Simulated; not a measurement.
RbBr

```
Rb Br
1.0
     3.39067    3.39067    0.00000
    -3.39067    3.39067    0.00000
     0.00000    0.00000    6.85964
Rb Br
2 2
Direct
  0.00000 0.00000 0.00000
  0.50000 0.50000 0.50000
  0.00000 0.00000 0.50000
  0.50000 0.50000 0.00000
```

Space group I4/mmm; changed on purpose from its base cell (in-plane strain -0.01, out-of-plane length and atoms relaxed by PAW).

Level of theory: DFT, PBEsol, PAW with the program's default frozen-core files, scalar-relativistic; relaxation of cell and atoms.

Question: What can the converged valence pseudo-density and electron localisation function tell about the bonding?

Answer: Rb–Br (3.39 Å): the density is about 0.09 e/Å³ at the midpoint; the ELF is about 0.10 at the midpoint: an ionic contact with no shared pair.

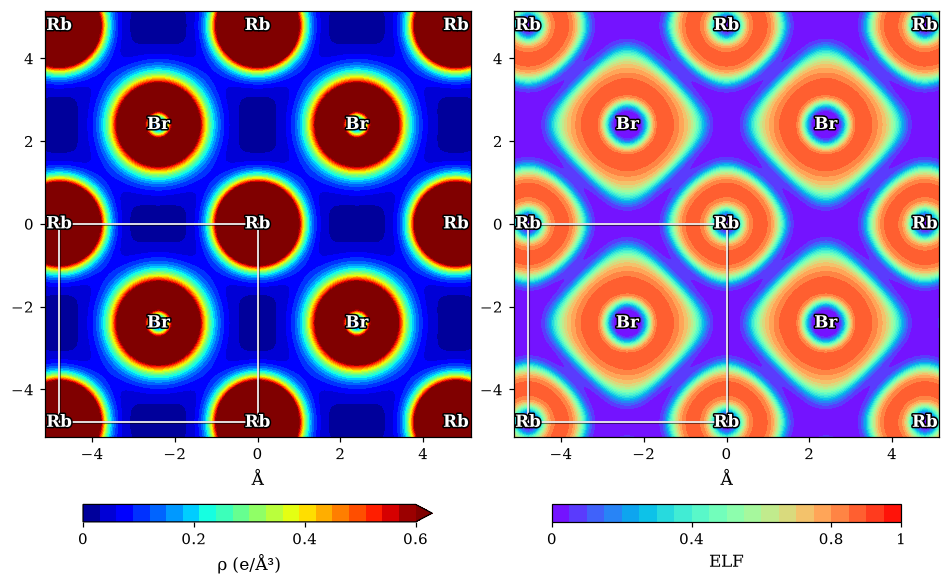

Computed valence pseudo-density and electron localisation function on the (001) plane of the conventional cell, in this order. 

The PBEsol relaxation behind this (2 atoms in its input) needed 3.4 s of wall time on one thread of Intel Xeon 6975P-C (Granite Rapids), with a peak memory of 0.41 GiB. The host was shared with other jobs. The program was a development build.
